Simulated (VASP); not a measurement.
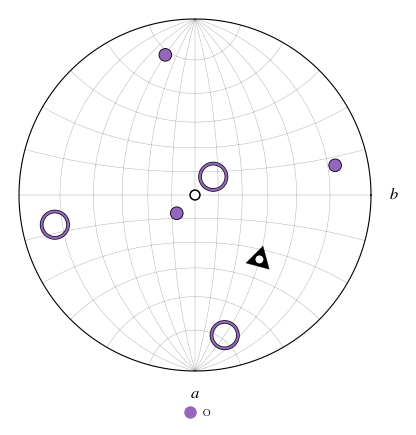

Crystal: ZnO2, a cell listed in the Materials Project, as set up for an electronic-structure calculation. Directions from one zinc atom at (0, 0, 0) to its bonded neighbours, in stereographic projection down c (filled: above the plane of the page or in it, open: below). All values are computed from the atomic coordinates in the standard setting (tolerance 0.002 Å).

Neighbours are counted up to 2.29 Å for O. The symmetry elements of the site are drawn in: heavy lines are mirror planes (a heavy rim: a mirror in the plane of the page); lens, triangle, square and hexagon are 2-, 3-, 4- and 6-fold axes, a lens in an open square is −4, a triangle in an open hexagon −6; thin dashed diameters join the ends of axes that lie in the page; a small open circle marks inversion.

```
CELL_PARAMETERS angstrom
4.95733 0.00000 0.00000
0.00000 4.95733 0.00000
0.00000 0.00000 4.95733
ATOMIC_POSITIONS crystal
Zn 0.00000 0.00000 0.00000
Zn 0.50000 0.00000 0.50000
Zn 0.50000 0.50000 0.00000
Zn 0.00000 0.50000 0.50000
O 0.58742 0.91258 0.08742
O 0.91258 0.08742 0.58742
O 0.08742 0.58742 0.91258
O 0.41258 0.41258 0.41258
O 0.58742 0.58742 0.58742
O 0.91258 0.41258 0.08742
O 0.08742 0.91258 0.41258
O 0.41258 0.08742 0.91258
```

Question: How many neighbours are there, and at what angles?

Answer: 6: 6 O at 2.14 Å. Angles between bonds: 88° (6×), 92° (6×), 180° (3×).

Question: What is the site's symmetry in the crystal?

Answer: Point group -3 (S6), order 6: one threefold axis, an inversion centre. In No. 205, Pa-3 this is Wyckoff position 4a.

Run time: the PBE single point behind this (12 atoms in its input) took 6 min (wall time) on one MPI rank of AMD EPYC 7571. The command was `mpirun -np 1 vasp_std > vasp.out`. The host was shared with other jobs.
